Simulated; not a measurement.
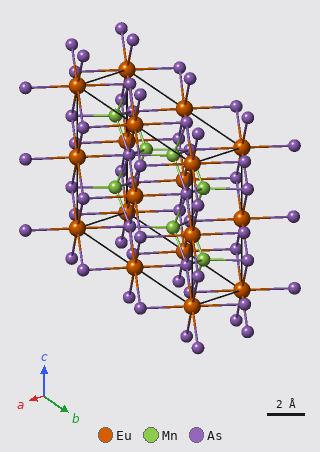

A defect cell of composition Eu₄Mn₇As₈, before the relaxation. Style: ball-and-stick. Shown: the cell of the calculation, slightly off an axis.

Atoms near the defect were shaken at random by about 0.03 Å in each direction, so part of the fall in energy undoes that.

Method: DFT PBE, scalar-relativistic, plane waves, PAW.

Input file:
```yaml
crystal:
  lattice:
    - [0.0, 0.0, -7.0903029145]
    - [-3.9860053048, -6.903963707, 0.0]
    - [-3.9860053047, 6.903963707, 0.0]
  atoms:
    - { symbol: Eu, position: [1.0, 0.5, 0.0], spin: 7.28 }
    - { symbol: Eu, position: [1.0, 0.5, 0.5], spin: 7.28 }
    - { symbol: Eu, position: [1.0, 1.0, 1.0], spin: 7.28 }
    - { symbol: Eu, position: [1.0, 1.0, 0.5], spin: 7.28 }
    - { symbol: Mn, position: [0.387345784, 0.3333333333, 0.6666666667], spin: 2.66 }
    - { symbol: Mn, position: [0.387345784, 0.8333333333, 0.1666666667], spin: 2.66 }
    - { symbol: Mn, position: [0.387345784, 0.8333333333, 0.6666666667], spin: 2.66 }
    - { symbol: Mn, position: [0.6055492221, 0.1615217963, 0.8341726549], spin: 2.66 }
    - { symbol: Mn, position: [0.6183485468, 0.1654308147, 0.3349305214], spin: 2.66 }
    - { symbol: Mn, position: [0.612654216, 0.6666666667, 0.8333333333], spin: 2.66 }
    - { symbol: Mn, position: [0.6174204623, 0.6675181066, 0.3267340592], spin: 2.66 }
    - { symbol: As, position: [0.7208259956, 0.337438641, 0.1661724462], spin: -0.11 }
    - { symbol: As, position: [0.7269639301, 0.3333333333, 0.6666666667], spin: -0.11 }
    - { symbol: As, position: [0.7269639301, 0.8333333333, 0.1666666667], spin: -0.11 }
    - { symbol: As, position: [0.7269639301, 0.8333333333, 0.6666666667], spin: -0.11 }
    - { symbol: As, position: [0.2736719597, 0.1683561966, 0.8295054152], spin: -0.11 }
    - { symbol: As, position: [0.2698953649, 0.1686896773, 0.3312748014], spin: -0.11 }
    - { symbol: As, position: [0.2730360699, 0.6666666667, 0.8333333333], spin: -0.11 }
    - { symbol: As, position: [0.2704283624, 0.6658445248, 0.3317848681], spin: -0.11 }
basis:
  ecutwfc: 420
  xc_grid: 2
kpoints:
  mp_grid: { grid: [3, 3, 3], shift: [0.0, 0.0, 0.0] }
hamiltonian:
  xc: pbe
scf:
  occupations: { method: gaussian, width: 0.05 }
  lower_state_search: "off"
output:
  forces: true
  stress: false
  eigenvalues: true
  populations: true
  hubbard: { sites: [{ species: Eu, l: f }] }
  write_density: true
  write_potential: true
  elf: true
  volumetric_format: npy
magnetization:
  spin_polarized: true
relax:
  adjacent_minimum: "off"
  f_tol: 0.03
  max_steps: 40
```

Launched with:
```bash
dft run input.yaml --threads 8 --pin off --max-ram 14336MiB --backend cpu --events-out ev --progress --plain --runs-dir out
```

### Where does the relaxation end?

The energy falls by 0.136 eV per cell of the calculation in 3 geometry steps. The largest force component goes from 0.68 to 0.0055 eV/Å. The largest move is that of Mn11, 0.071 Å along [−3 1 3]. By element the largest moves are Mn 0.071 Å, As 0.064 Å, Eu 0.031 Å. The lattice vectors keep their values. Some distances before and after: Mn9–As17 2.471 → 2.388 Å, Mn11–As19 2.461 → 2.388 Å, Mn11–As14 2.380 → 2.445 Å, Mn11–As12 2.394 → 2.457 Å. Bond angles that change, for instance: As12–Mn9–As17 106.1° → 109.0°, As12–Mn11–As14 111.7° → 108.8°, Eu4–As17–Mn9 128.3° → 130.9°.

Step by step:

```tsv
step	E − E(0), meV/atom	largest force component, eV/Å
0	0.00	0.6832
1	-5.18	0.2782
2	-7.08	0.0433
3	-7.13	0.0055
```

The end point in the same view:

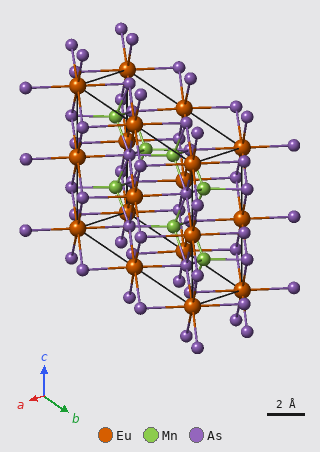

Limits of the set-up: the periodic images lie only 7.1 Å apart, so the values are limited by the cell's size; 4f states are treated without a Hubbard U.

Time and hardware: the PBE relaxation behind this (19 atoms in its input) took 6.9 min (wall time) on 8 threads of AMD EPYC 7R43 (Zen 3), with a peak memory of 4.1 GiB. The host was shared with other jobs. The program was a development build.
